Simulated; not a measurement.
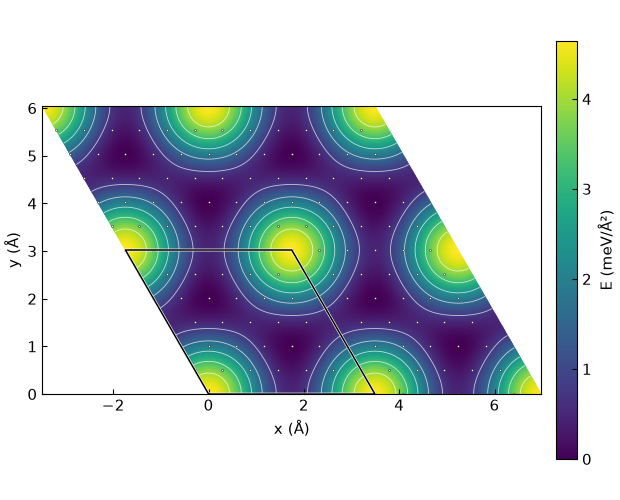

A bilayer of two ZrBr sheets, the upper one turned by 180 degrees about the normal (8 atoms in the cell). The upper layer of a bilayer is slid over the lower one; relaxed at each slide: nothing; the origin of the map has Br5 above Br4; the distance between the facing planes is held at 3.48 Å. Places are given modulo a cell vector. The map is drawn in real space over the plane of the slide. Grid: 6 × 6 points; 7 points were computed and 29 follow by symmetry. All energies are given in meV/Å² relative to the lowest grid point. At a held distance the lowest stacking need not be the one that binds best once the distance relaxes. This map comes from DFT PBE+D3(BJ), scalar-relativistic, plane waves, PAW. Settings: cutoff 420 eV, k-mesh 12×12×1, gaussian smearing 0.1 eV, no spin polarisation.

The picture shows a smooth colour map with a few white contour lines, dots at the grid points, the outline of one cell of the 2 × 2 shown. Between grid points the surface is interpolated.

The lowest grid point is at (2/6, 4/6) of the cell vectors; the map holds 2 wells of about this depth. The highest grid point, (0/6, 0/6) of the cell vectors, lies 4.64 meV/Å² above the lowest. On the interpolated surface the easiest way out of the lowest well to a well of about the same depth near (4/6, 2/6) of the cell vectors passes a barrier of about 0.46 meV/Å². Facing atoms of the upper layer at the lowest point: Br above Zr of a deeper plane, the Zr behind them above Br; at the highest: Br above Br, the Zr behind them above Zr.

The upper layer is now not turned; all else is set up alike.

### What will the new map look like?

The equal wells of the first map split: (4/6, 2/6) of the cell vectors is now the lowest, and (2/6, 4/6) of the cell vectors lies 0.17 meV/Å² higher. The span from the lowest to the highest grid point shrinks from 4.64 to 4.29 meV/Å². The easiest pass out of the lowest well goes from about 0.46 to about 0.51 meV/Å² on the interpolated surfaces. In the new map: facing atoms of the upper layer at the lowest point: Br above Zr of a deeper plane, the Zr behind them above Br; at the highest: Br above Br, the Zr behind them above Zr.

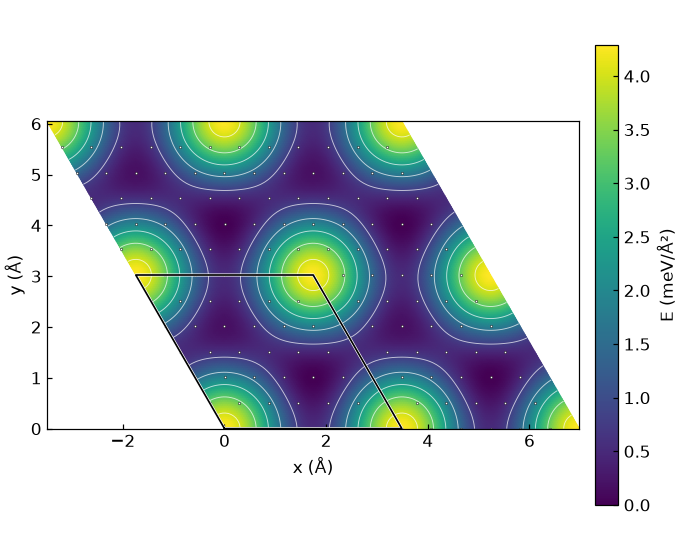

The map after the change, on a colour scale of its own. The picture shows a smooth colour map with a few white contour lines, dots at the grid points, the outline of one cell of the 2 × 2 shown. Between grid points the surface is interpolated.

Cost: of two timed runs behind this (inputs of 8 atoms), the shorter needed 3.7 min of wall time and the longer 5.3 min, on one thread of Intel Xeon 6975P-C (Granite Rapids). Launch command: `dft run input.yaml --threads 1 --pin off --max-ram 3072MiB --backend cpu --events-out ev --progress --plain --runs-dir out`. The hosts were shared, and the program was a development build.
